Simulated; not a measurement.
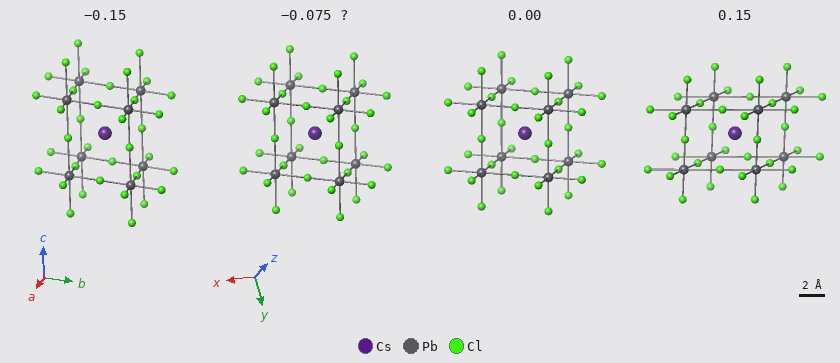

A crystal of CsPbCl3 (R32): the cell is strained along x and oppositely along y, with the atoms kept at their fractional coordinates. x, y and z are the Cartesian axes of the input. Style: ball-and-stick. Shown: the cell of the calculation, slightly off an axis.

Theory: DFT PBEsol, scalar-relativistic, plane waves, PAW. (plane-wave cutoff 420 eV; k-point mesh 6 × 6 × 6; occupations gaussian; smearing width 0.05 eV; no spin polarisation). Energies (free energies at the smearing named) are counted from the relaxed crystal.

| strain | E − E(ref) (meV/atom) |
| --- | --- |
| −0.1500 | 107.7 |
| −0.1125 | 59.9 |
| −0.0750 | ? |
| 0.0000 | 0.0 |
| 0.0375 | 7.6 |
| 0.1125 | 76.6 |
| 0.1500 | 144.6 |

Question: Fill in the missing row.

Answer: A straight line between the two neighbours gives 39.9 meV/atom. A cubic through the four nearest rows (−0.1500, −0.1125, 0.0000, 0.0375) gives, with Lagrange weights, (−0.3000)(107.7) + (1.0000)(59.9) + (0.5000)(0.0) + (−0.2000)(7.6) = 26.1 meV/atom. The calculation gives 27.0 meV/atom, so the cubic is 0.9 meV/atom too low and the straight line 12.9 meV/atom too high, as the curve bends upwards here.

The whole profile:

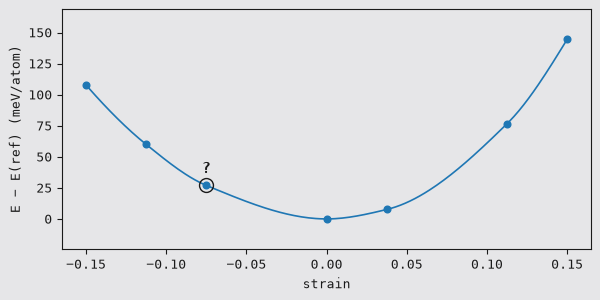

Timing: 7 of the runs behind this (PBEsol single point; inputs of 5 atoms) needed 36 to 71 s of wall time each (median 64 s), on one thread of Intel Xeon at 2.5 GHz (Skylake/Cascade Lake). Launch command: `dft run input.yaml --threads 1 --pin off --max-ram 2560MiB --backend cpu --events-out ev --progress --plain --runs-dir out`. The hosts were shared, and the program was a development build.
